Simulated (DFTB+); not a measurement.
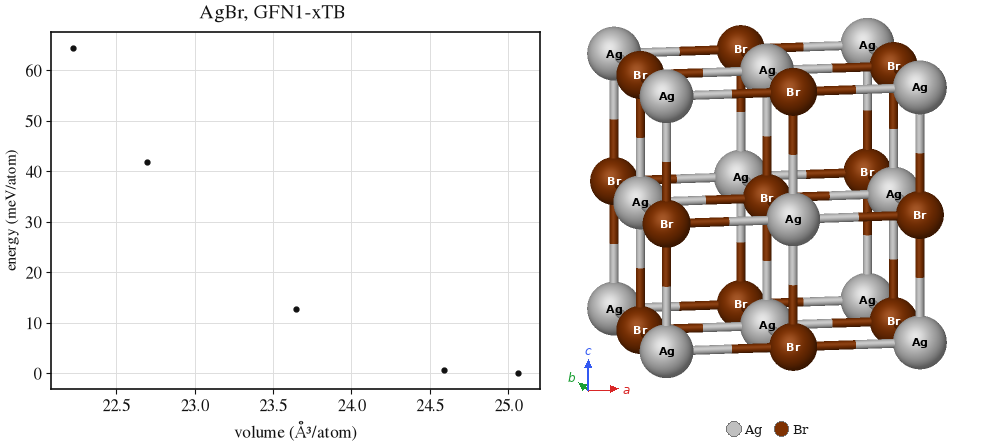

The figure shows the energy against volume for AgBr, space group Fm-3m (No. 225). The conventional cell is drawn beside the plot.

Starting cell:
```
CELL_PARAMETERS angstrom
0.00000 2.87015 2.87015
2.87015 0.00000 2.87015
2.87015 2.87015 0.00000
ATOMIC_POSITIONS crystal
Ag 0.00000 0.00000 0.00000
Br 0.50000 0.50000 0.50000
```

Calculation (DFTB+ 25.1): tight-binding or semiempirical theory, no spin polarisation; energies at scaled volumes of the given cell, shape and fractions fixed, counted from the fit's minimum, third-order Birch-Murnaghan fit. Level: GFN1-xTB.

k mesh 3×3×3; occupations Fermi–Dirac; smearing width 0.05 eV; potentials the method's own minimal valence basis; program settings supercell 2,2,2, atoms in supercell 16.

The points at volume 23.17 Å³/atom and 24.12 Å³/atom are left out of the plot. What values does the calculation give there?

```csv
volume (Å³/atom),energy (meV/atom)
23.17,24.83
24.12,4.80
```

Note: older periodic electrostatics.

Run times: 8 timed runs behind this needed 3.1 to 23 s of wall time each (median 3.3 s), on one thread of Intel Xeon 6975P-C (Granite Rapids). Launch command: `dftb+ > dftb.out`. The hosts were shared with other jobs, which can slow a run.
